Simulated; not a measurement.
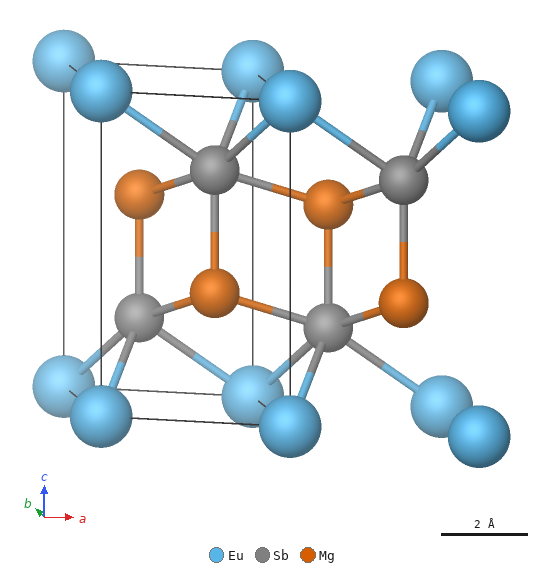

A crystal of EuMg₂Sb₂ (set up in P-3m1), before the relaxation. Style: ball-and-stick. Shown: the cell of the calculation, repeated 2 × 1 × 1 with one cell outlined, slightly off an axis.

The run lets cell and atoms move.

These are results of Kohn-Sham DFT of a periodic cell, LDA, built-in PAW, not measurements.

Input
```yaml
crystal:
  lattice:
    - [4.695, 0.0, 0.0]
    - [-2.3475, 4.0659892708, 0.0]
    - [0.0, 0.0, 7.724]
  atoms:
    - { symbol: Eu, position: [0.0, 0.0, 0.0], spin: 7.0 }
    - { symbol: Sb, position: [0.3333333333, 0.6666666667, 0.2529] }
    - { symbol: Sb, position: [0.6666666667, 0.3333333333, 0.7471] }
    - { symbol: Mg, position: [0.6666666667, 0.3333333333, 0.3692] }
    - { symbol: Mg, position: [0.3333333333, 0.6666666667, 0.6308] }
hamiltonian:
  xc: lda
  pseudopotentials: { kind: paw }
magnetization:
  spin_polarized: true
kpoints:
  mp_grid: { grid: [7, 7, 4] }
scf:
  occupations: { method: fermi_dirac, width: 0.05 }
output:
  forces: true
  stress: true
  write_density: true
  write_potential: true
  elf: true
  volumetric_format: npy
relax:
  f_tol: 0.01
  max_steps: 40
  cell: { stress_tol: 0.05 }
```

Launched with:
```bash
dft run input.yaml --threads 2 --pin off --max-ram 5632MiB --backend cpu --events-out ev --progress --plain --runs-dir out
```

What does the optimiser find from here?

The largest moves relative to the cell, 0.059 Å, are those of Sb atoms. Largest moves by element: Sb 0.059 Å, Mg 0.022 Å. Eu stays in place. The drawn cell changes as follows: a = b 4.695 → 4.617 Å (−1.7 %), c 7.724 → 7.395 Å (−4.3 %); the volume changes by −7.4 %. Near-neighbour distances that change, for instance: Eu–Sb 3.341 → 3.223 Å, Mg–Sb 2.919 → 2.875 Å, Mg–Sb 2.856 → 2.812 Å. Bond angles that change, for instance: Sb–Eu–Sb 90.7° → 88.5°, Sb–Eu–Sb 89.3° → 91.5°. The space group stays P-3m1 (No. 164). Over 4 accepted moves (5 points after the start) the energy falls by 0.119 eV per cell of the calculation. Largest force component: 0.15 eV/Å at the start, 0.00021 eV/Å at the end. The pressure goes from −2.83 to −0.01 GPa. At 1 point the geometry stayed and the basis and grid were re-selected for the new cell (energy shift of 2.7 meV per cell of the calculation at most each time).

History of the run:

```json
{"step": "0", "E − E(0), meV/atom": "0.00", "largest force component, eV/Å": "0.1501", "pressure, GPa": "-2.83", "volume, Å³/atom": "29.490", "note": ""}
{"step": "1", "E − E(0), meV/atom": "-22.80", "largest force component, eV/Å": "0.1075", "pressure, GPa": "0.44", "volume, Å³/atom": "27.042", "note": ""}
{"step": "2", "E − E(0), meV/atom": "-24.26", "largest force component, eV/Å": "0.0371", "pressure, GPa": "0.00", "volume, Å³/atom": "27.315", "note": ""}
{"step": "3", "E − E(0), meV/atom": "-24.31", "largest force component, eV/Å": "0.0105", "pressure, GPa": "-0.03", "volume, Å³/atom": "27.314", "note": ""}
{"step": "4", "E − E(0), meV/atom": "-24.31", "largest force component, eV/Å": "0.0001", "pressure, GPa": "0.00", "volume, Å³/atom": "27.301", "note": ""}
{"step": "5", "E − E(0), meV/atom": "-23.78", "largest force component, eV/Å": "0.0002", "pressure, GPa": "-0.01", "volume, Å³/atom": "27.301", "note": "same geometry, new basis"}
```

After the run, drawn alike:

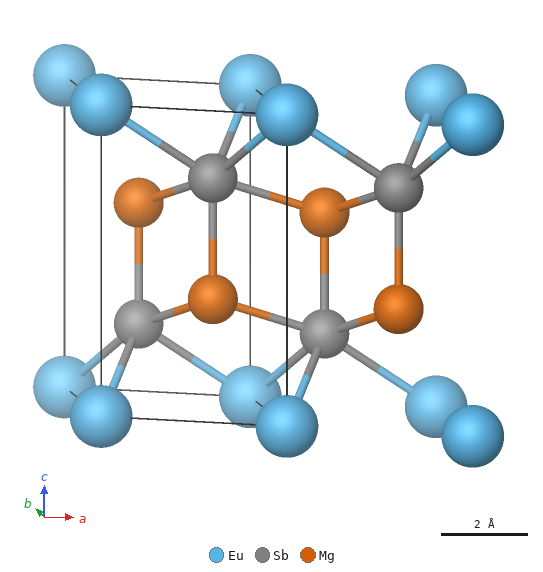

Limits of the set-up: 4f states are treated without a Hubbard U.

Time and hardware: the LDA cell relaxation behind this (5 atoms in its input) took 35 s on 2 threads of Intel Xeon 6975P-C (Granite Rapids), with a peak memory of 0.64 GiB. The host was shared, and the program was a development build.
